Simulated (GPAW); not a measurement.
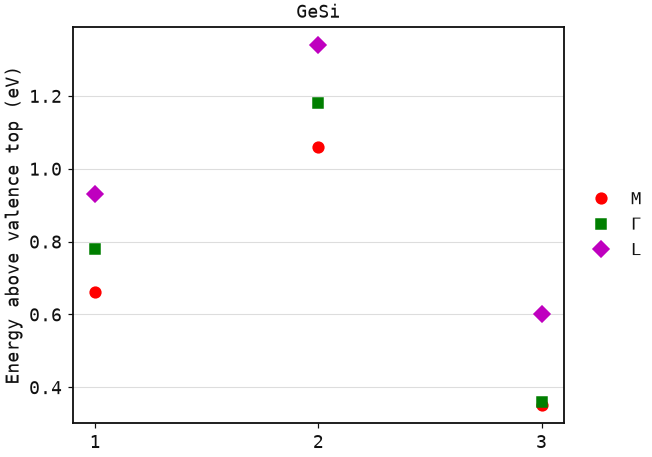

Lowest conduction level at each named k point, counted from the valence-band top at Γ, by several methods on one cell of wurtzite GeSi, space group P6_3mc (No. 186), 4 atoms in the cell; a = 3.904 Å, c = 6.451 Å (hexagonal axes). All runs are without spin-orbit coupling and carry no moments.

Question: Which column is which method? They are TB-mBJ, LDA and r2SCAN.

Answer: 1 is r2SCAN; 2 is TB-mBJ; 3 is LDA.

```csv
method,program,M (eV),Γ (eV),L (eV)
LDA,GPAW,0.35,0.36,0.60
r2SCAN,GPAW,0.66,0.78,0.93
TB-mBJ,GPAW,1.06,1.18,1.34
```

Question: Does TB-mBJ shift these levels rigidly from LDA?

Answer: The shifts are +0.71 eV at M, +0.82 eV at Γ and +0.74 eV at L, and at points that aren't plotted +0.81 eV (A), +0.72 eV (K) and +0.66 eV (H): over the named points that both runs hold, a spread of 0.16 eV on a mean of 0.74 eV, so one shift describes them only roughly.

Settings. LDA: the program's PAW data sets (release 1.2.1) made for this functional, 6×6×4 k mesh, 450 eV cutoff, Fermi-Dirac smearing of 0.05 eV (GPAW 26.7.0). r2SCAN: GPAW PAW data sets (gpaw-data 1.2.1), 6×6×4 k mesh, 600 eV cutoff, Fermi-Dirac smearing of 0.05 eV (GPAW 26.7.0). TB-mBJ: GPAW PAW data sets for LDA (gpaw-data 1.2.1), 6×6×4 k mesh, 600 eV cutoff, Fermi-Dirac smearing of 0.05 eV (GPAW 26.7.0).

These are three of the 10 methods that were run on this cell. Spin-orbit coupling is left out, which matters for Ge. The cell comes from a database of computed structures, and whether it is the stable form of this composition wasn't checked. LDA, GGA and most meta-GGA functionals understate gaps. r2SCAN and TB-mBJ: the PAW data sets were made with another functional. TB-mBJ: this is a model potential built to give gaps, with no total energy.

Wall times with 4 atoms in the input: LDA single point, 9.1 s; TB-mBJ single point, 77 s; r2SCAN band structure, 2.9 min. They ran on one thread of Arm Neoverse V2. The times give a sense of scale, and aren't a controlled comparison. The hosts were shared with other jobs.
